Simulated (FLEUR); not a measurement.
# Energy of TaC along an even scaling of the cell

System: TaC (Fm-3m, 2 atoms in the cell).
Method: Kohn-Sham DFT of a periodic cell, WC, all-electron, no spin polarisation (FLEUR MaX-R8.1 (later development tree)).

The 5 runs differ only in the geometry, by an even scaling of the cell at fixed fractional positions. The structure derives from an entry of the Crystallography Open Database.

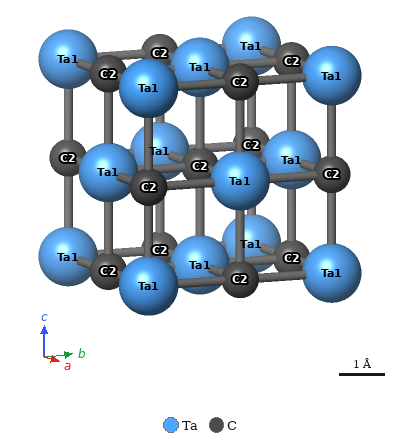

Figure 1. The structure of run 3 (ball-and-stick view of the cell 4 times as large as that of the calculation, set on its symmetry axes, seen slightly off an axis; atoms are numbered from 1 in the order of the input).

## Input of run 3
```
<?xml version="1.0" encoding="UTF-8" standalone="no"?>
<fleurInput fleurInputVersion="0.39">
   <comment>
      TaC                                                                                                 
   </comment>
   <calculationSetup>
      <cutoffs Kmax="5.0" Gmax="15.5" GmaxXC="15.5" numbands="0"/>
      <scfLoop itmax="60" minDistance="0.00001" maxIterBroyd="15" imix="Anderson" alpha="0.05" precondParam="0.0" spinf="2.0" sdNocoIR="T"/>
      <coreElectrons ctail="T" frcor="F" kcrel="0" coretail_lmax="0"/>
      <xcFunctional name="wc" relativisticCorrections="F"/>
      <magnetism jspins="1"/>
      <soc l_soc="F" theta="0.0" phi="0.0" spav="F"/>
      <expertModes spex="0" secvar="F"/>
      <geometryOptimization l_f="F" forcealpha="1.0" forcemix="BFGS" epsdisp="0.00001" epsforce="0.00001"/>
      <ldaU l_linMix="F" mixParam="0.05" spinf="1.0"/>
   </calculationSetup>
   <cell>
      <bzIntegration valenceElectrons="31.0" mode="hist" fermiSmearingEnergy="0.00183747">
         <kPointListSelection listName="default-1"/>
         <!-- k-points included here -->
         <xi:include xmlns:xi="http://www.w3.org/2001/XInclude" href="kpts.xml"> </xi:include>
      </bzIntegration>
      <!-- symmetry operations included here -->
      <xi:include xmlns:xi="http://www.w3.org/2001/XInclude" href="sym.xml"> </xi:include>
      <bulkLattice scale="1.0000000000">
         <bravaisMatrix>
            <row-1>    0.0000000000000000     4.2008611749857998     4.2008611749857998</row-1>
            <row-2>    4.2008611749857998     0.0000000000000000     4.2008611749857998</row-2>
            <row-3>    4.2008611749857998     4.2008611749857998     0.0000000000000000</row-3>
         </bravaisMatrix>
      </bulkLattice>
   </cell>
   <atomSpecies>
      <species name="Tantalum (Ta)" element="Ta" atomicNumber="73">
         <mtSphere radius="2.33" gridPoints="793" logIncrement="0.017"/>
         <atomicCutoffs lmax="10" lnonsphr="8"/>
         <electronConfig flipSpins="F">
            <coreConfig>(1s1/2) (2s1/2) (2p1/2) (2p3/2) (3s1/2) (3p1/2) (3p3/2) (4s1/2) (3d3/2) (3d5/2) (4p1/2) (4p3/2) (4d3/2) (4d5/2)</coreConfig>
            <valenceConfig>(5s1/2) (5p1/2) (5p3/2) (6s1/2) (4f5/2) (4f7/2) (5d3/2) (5d5/2)</valenceConfig>
            <stateOccupation state="(5d3/2)" spinUp="0.600000" spinDown="0.600000"/>
            <stateOccupation state="(5d5/2)" spinUp="0.900000" spinDown="0.900000"/>
         </electronConfig>
         <energyParameters s="6" p="6" d="5" f="4"/>
         <lo type="SCLO" l="0" n="5" eDeriv="0"/>
         <lo type="SCLO" l="1" n="5" eDeriv="0"/>
         <lo type="SCLO" l="2" n="5" eDeriv="2"/>
         <lo type="SCLO" l="3" n="4" eDeriv="2"/>
      </species>
      <species name="Carbon (C)" element="C" atomicNumber="6">
         <mtSphere radius="1.44" gridPoints="493" logIncrement="0.021"/>
         <atomicCutoffs lmax="8" lnonsphr="6"/>
         <electronConfig flipSpins="F">
            <coreConfig>(1s1/2)</coreConfig>
            <valenceConfig>(2s1/2) (2p1/2) (2p3/2)</valenceConfig>
            <stateOccupation state="(2p1/2)" spinUp="0.333333" spinDown="0.333333"/>
            <stateOccupation state="(2p3/2)" spinUp="0.666667" spinDown="0.666667"/>
         </electronConfig>
         <energyParameters s="2" p="2" d="3" f="4"/>
         <lo type="SCLO" l="0" n="2" eDeriv="2"/>
         <lo type="SCLO" l="1" n="2" eDeriv="2"/>
         <lo type="SCLO" l="2" n="3" eDeriv="2"/>
      </species>
   </atomSpecies>
   <atomGroups>
      <atomGroup species="Tantalum (Ta)">
         <relPos label="                   1">.0000000000 .0000000000 .0000000000</relPos>
         <force calculate="T" relaxXYZ="TTT"/>
      </atomGroup>
      <atomGroup species="Carbon (C)">
         <relPos label="                   2">1.000/2.000 1.000/2.000 1.000/2.000</relPos>
         <force calculate="T" relaxXYZ="TTT"/>
      </atomGroup>
   </atomGroups>
   <output dos="F" band="F" slice="F">
      <checks vchk="F" cdinf="F"/>
      <bandDOS minEnergy="-.5*Htr" maxEnergy="0.5*Htr" sigma="0.015" storeEVData="T"/>
      <vacuumDOS vacdos="F" integ="F" star="F" nstars="0" locx1="0.0" locy1="0.0" locx2="0.0" locy2="0.0" nstm="0" tworkf="0.0"/>
      <unfoldingBand unfoldBand="F" supercellX="1" supercellY="1" supercellZ="1"/>
      <plotting iplot="0" polar="F">
         <plot TwoD="T" vec1="  1.0  0.0  0.0" vec2="  0.0  1.0  0.0" vec3="  0.0  0.0  1.0" zero="  0.0  0.0  0.0" file="plot"/>
      </plotting>
      <chargeDensitySlicing numkpt="0" minEigenval="0.0" maxEigenval="0.0" nnne="0" pallst="F"/>
      <specialOutput eonly="F"/>
      <moessbauerParams electricFieldGradient="T" isomerShift="T" coreHyperfine="T" valenceHyperfine="T"/>
      <magneticCircularDichroism mcd="F" energyLo="-10.0" energyUp="0.0"/>
   </output>
  <!-- We include the file relax.xml here to enable relaxations (see documentation) -->
  <xi:include xmlns:xi="http://www.w3.org/2001/XInclude" href="relax.xml"> <xi:fallback/> </xi:include>
</fleurInput>
```

Command:
```bash
inpgen -f crystal.txt -profile fastHighL; fleur_MPI
```

Lattice vectors (Å) and fractional positions of run 3:
```
   0.000000    2.223000    2.223000
   2.223000    0.000000    2.223000
   2.223000    2.223000    0.000000
Ta  0.000000  0.000000  0.000000
C   0.500000  0.500000  0.500000
```

Run 4 has the same physical settings and fractional positions; its lattice vectors (Å) are:
```
   0.000000    2.252253    2.252253
   2.252253    0.000000    2.252253
   2.252253    2.252253    0.000000
```

## Results, with one run withheld

```csv
run,volume per atom (Å³),"free energy per atom, from the lowest run given (meV)"
1,10.326,45.87
2,10.546,19.51
3,10.985,0.00
4,11.425,?
5,11.645,38.40
```

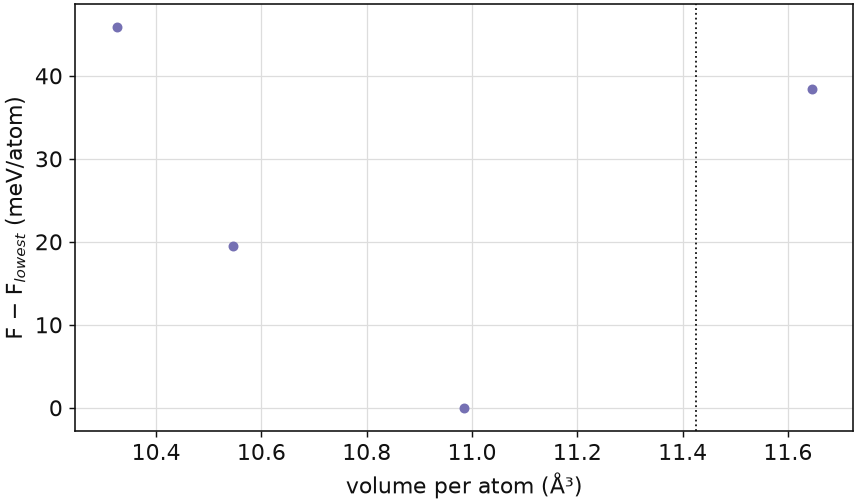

Figure 2. Free energy per atom of the runs given; the dotted line marks run 4.

Fit the runs given and predict run 4.

A quadratic polynomial in V^(−2/3) (the Birch–Murnaghan form), fitted to the 4 runs given, misses them by at most 0.03 meV per atom. With x = V^(−2/3) − 0.20396 Å⁻², it reads F = 1.525 + 1984.3 x + 6.3789e+05 x² (meV per atom). At run 4 it gives 17.70 meV per atom, and the run itself gives 17.79. The fit has its minimum at 10.982 Å³ per atom, where V d²F/dV² gives 339 GPa: the bulk modulus at this level, since symmetry fixes the shape and the positions.

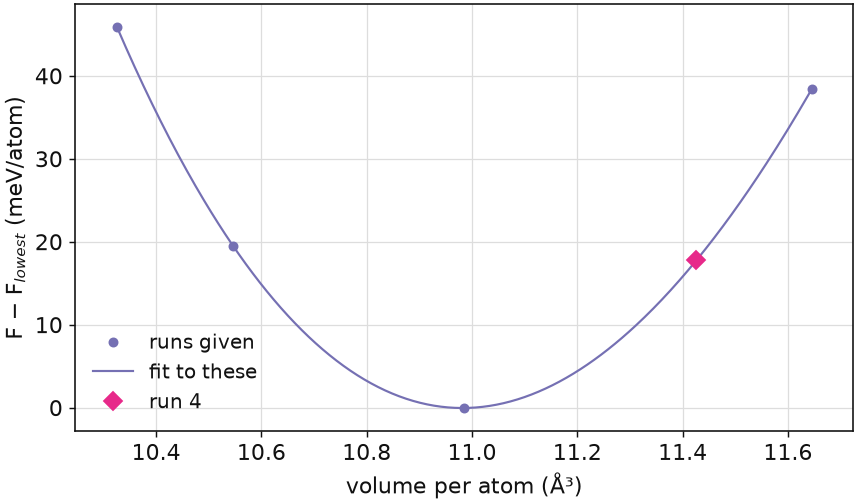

Figure 3. The fit and the withheld run.

## Output (run 4)
```
Welcome to FLEUR        (www.flapw.de)
      MaX-Release 8.1          (www.max-centre.eu)

 ========== k-point set info ==========
 Selected k-point list: default-1
 k-point list type: mesh
 10 x 10 x 10
 Number of k points: 47

 ------------Calculation Setup---------------------------
 Number of MPI-tasks      :            1
 Number of PE/node        :            1
 Number of OMP-threads    :            1
 Most efficient MPI parallelization for:
           1          47
 Additional eigenvalue parallelization possible
 Number of basis functions:          388
 Approximate size of matrices (H+S) per k-point:         0.002 GB
 --------------------------------------------------------

 Iteration:     1   Distance:      24.65861046 me/bohr^3

 Iteration:     2   Distance:      20.89696492 me/bohr^3

 Iteration:     3   Distance:       7.79637169 me/bohr^3

 Iteration:     4   Distance:       6.19455187 me/bohr^3

 Iteration:     5   Distance:       3.37979309 me/bohr^3

 Iteration:     6   Distance:       1.16502565 me/bohr^3

 Iteration:     7   Distance:       0.34603058 me/bohr^3

 Iteration:     8   Distance:       0.05861290 me/bohr^3

 Iteration:     9   Distance:       0.07091804 me/bohr^3

 Iteration:    10   Distance:       0.00747817 me/bohr^3

 Iteration:    11   Distance:       0.00719633 me/bohr^3

 Iteration:    12   Distance:       0.00103083 me/bohr^3

 Iteration:    13   Distance:       0.00005259 me/bohr^3

 Iteration:    14   Distance:       0.00004323 me/bohr^3

 Iteration:    15   Distance:       0.00000150 me/bohr^3

 ********************************************************************
 Run finished successfully
 Stop message:
   all done
 ********************************************************************
```

Notes: Spin–orbit coupling is left out, which matters for Ta.

Timing: 5 timed runs behind this (WC equation of state; inputs of 2 atoms) took 28 to 33 s of wall time each (median 30 s), on one thread of Arm Neoverse V2. The hosts were shared with other jobs, which can slow a run.
